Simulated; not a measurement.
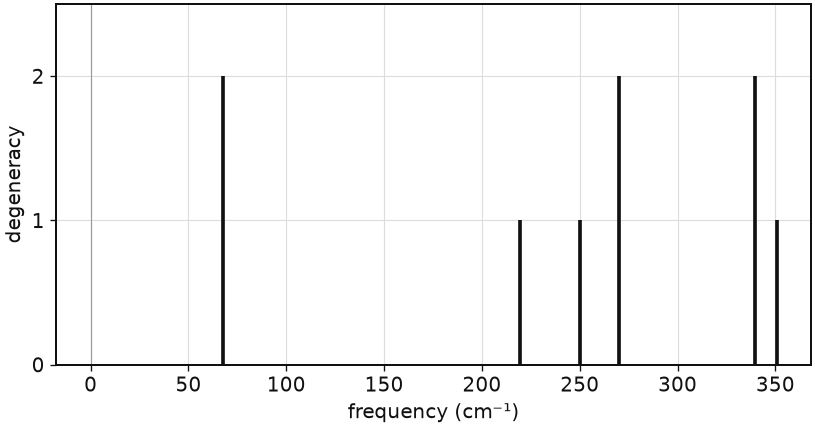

The picture above shows the zone-centre optical phonon frequencies (the three acoustic modes are left out) for Ga₂AsP, space group R3m (No. 160).

The given structure:
```yaml
crystal:
  lattice:
    - [1.96102, 1.13220, 6.40922]
    - [-1.96102, 1.13220, 6.40922]
    - [0.00000, -2.26439, 6.40922]
  atoms:
    - { symbol: Ga, position: [0.99751, 0.99751, 0.99751] }
    - { symbol: Ga, position: [0.50258, 0.50258, 0.50258] }
    - { symbol: P, position: [0.62511, 0.62511, 0.62511] }
    - { symbol: As, position: [0.12480, 0.12480, 0.12480] }
```

Computed with an electronic-structure code: harmonic phonon frequencies at the zone centre with atoms at rest in the given cell, without the long-range term of polar modes, the three translations left out, imaginary frequencies are negative; plane waves with PAW datasets, Γ-centred k mesh. Level: PBEsol, no spin polarisation.

wave cutoff 420 eV; k mesh 12×12×12; occupations fixed; pressure 0 GPa; phonon method linear response.

> Is the structure dynamically stable by these modes?

No frequency is imaginary, so the structure is stable to these displacements (zone-boundary modes weren't tested here).

> What is the highest frequency?

The highest mode lies at 350.6 cm⁻¹ (without the field of polar modes).

> List the optical modes with their degeneracies.

67.6 (×2), 219.5, 250.0, 270.3 (×2), 339.5 (×2), 350.6 cm⁻¹.

Note: response not fully shown to be converged on the k mesh.
